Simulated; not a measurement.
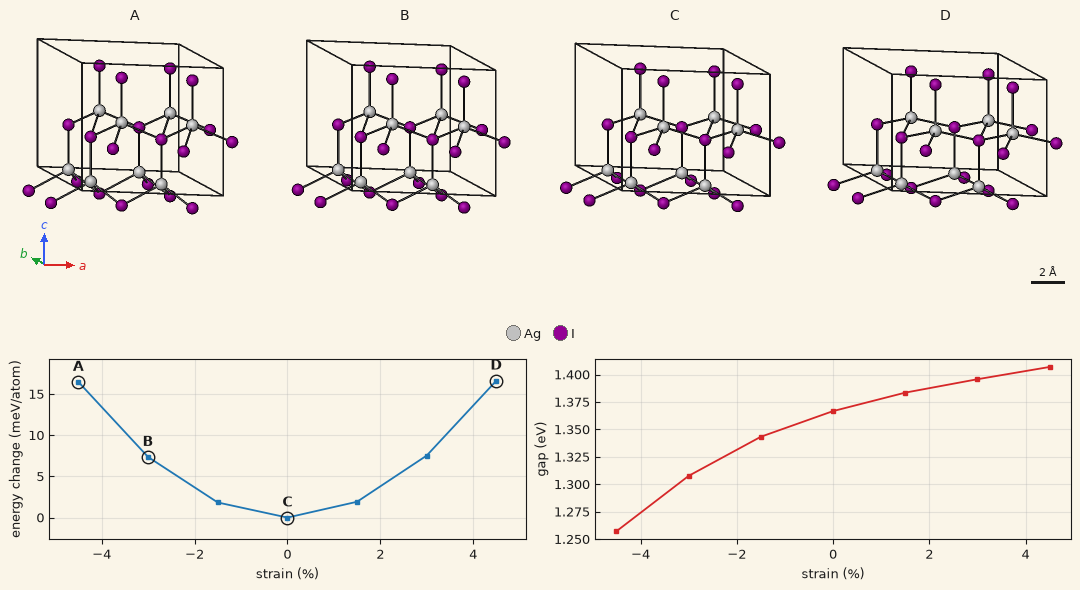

Members of a series of calculations on solid AgI (set up in P6_3mc), marked on the first curve. A ball-and-stick model of the cell of the calculation, repeated to show the pattern, seen slightly off an axis.

Level of theory: DFT PBE, scalar-relativistic, plane waves, PAW. Set-up: plane-wave cutoff 420 eV; k-point mesh 6 × 6 × 4; occupations gaussian; smearing width 0.02 eV; no spin polarisation.

Describe the series.

Biaxial strain in the a–b plane, c and atoms relaxed. A (strain −4.5 %): energy change 16.5 meV/atom, volume 34.81 Å³ per atom, gap 1.26 eV. B (strain −3.0 %): energy change 7.4 meV/atom, volume 35.36 Å³ per atom, gap 1.31 eV. C (strain 0.0 %): energy change 0.0 meV/atom, volume 36.43 Å³ per atom, gap 1.37 eV. D (strain 4.5 %): energy change 16.6 meV/atom, volume 38.01 Å³ per atom, gap 1.41 eV. The rest compares A with D. The drawn cell changes as follows: a = b 8.951 → 9.794 Å (+9.4 %), c 8.028 → 7.321 Å (−8.8 %); the volume changes by +9.2 %. Some distances before and after: Ag–I 2.817 → 2.905 Å, Ag–I 2.848 → 2.927 Å.

Wall times with 4 atoms in the input, where recorded: PBE single point, 13 s on one thread of Arm Neoverse V2; PBE cell relaxation (6 runs), 57 to 68 s each on one thread of Arm Neoverse V1. This isn't a like-for-like benchmark. The hosts were shared with other jobs. The program was a development build.
